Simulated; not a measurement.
## Electronic structure of Al in real space

The calculation's input:

```
crystal:
  lattice:
    - [-1.6230430638, 1.6230430638, 1.59121869]
    - [1.6230430638, -1.6230430638, 1.59121869]
    - [1.5593943162, 1.5593943162, -1.59121869]
  atoms:
    - { symbol: Al, position: [0.0, 0.0, 0.0] }
basis:
  ecutwfc: 420
kpoints:
  mp_grid: { grid: [20, 20, 20] }
hamiltonian:
  xc: pbesol
scf:
  occupations: { method: gaussian, width: 0.15 }
output:
  forces: true
  stress: true
  eigenvalues: true
  write_density: true
  write_potential: true
  elf: true
  volumetric_format: npy
```

Command:

```sh
dft run input.yaml --threads 1 --pin off --max-ram 2560MiB --backend cpu --events-out ev --progress --plain --runs-dir out
```

Below, planes, directions and counts refer to the conventional cell (a = 3.18 Å, b = 4.41 Å, c = 4.59 Å, α = 90.00°, β = 90.00°, γ = 90.00°).

Space group Fmmm; a structure from a database of computed crystals, not necessarily the ambient phase; changed on purpose from its base cell (strain -0.0400 x Voigt [0, 0, 0, 0, 0, 1], atoms carried along); computed pressure about 2 GPa in this cell; computed without spin polarisation.

Computed with DFT PBEsol, scalar-relativistic, plane waves, PAW.

The density is the valence pseudo-density of a PAW calculation; it isn't the true density close to the nuclei.

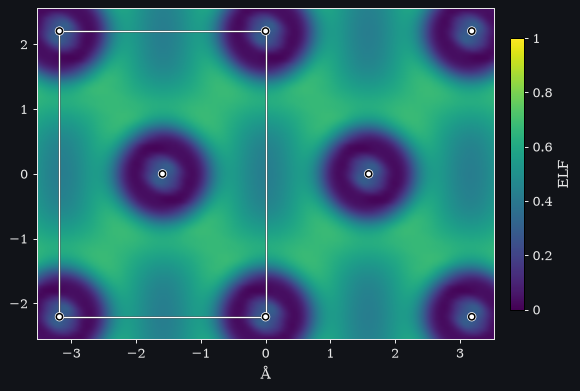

Figure 1. ELF on the (001) plane of the conventional cell. Circles mark the nuclei in the plane (Al).

Question: What does the map show?

Answer: Atoms in the plane: Al. Al–Al (2.72 Å): the ELF peaks at about 0.70 between the atoms.

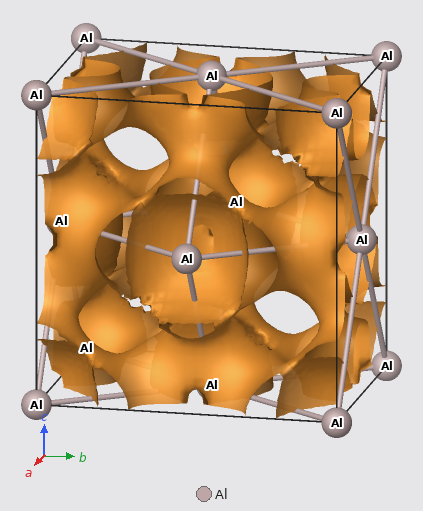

Figure 2. Isosurface of the electron localisation function at 0.55 (orange), seen slightly off an axis. Core shells and regions of very low density are left out. Sticks mark near contacts.

Question: What do the ELF domains correspond to?

Answer: At this value the surface marks out one network that runs through the whole crystal, counted in one cell of 4 atoms. Any copies at cell faces, edges or corners count once. There are no localised bonds or lone pairs at this value. Profiles from the grid: Al–Al (2.79 Å): the ELF peaks at about 0.65 between the atoms.

Question: Metal or insulator at this level of theory?

Answer: It has no gap at the Fermi level at this level of theory.

Timing: the PBEsol single point behind this needed 7.6 s of wall time on one thread of Intel Xeon at 2.7 GHz, with a peak memory of 0.45 GiB. The host was shared, and the program was a development build.
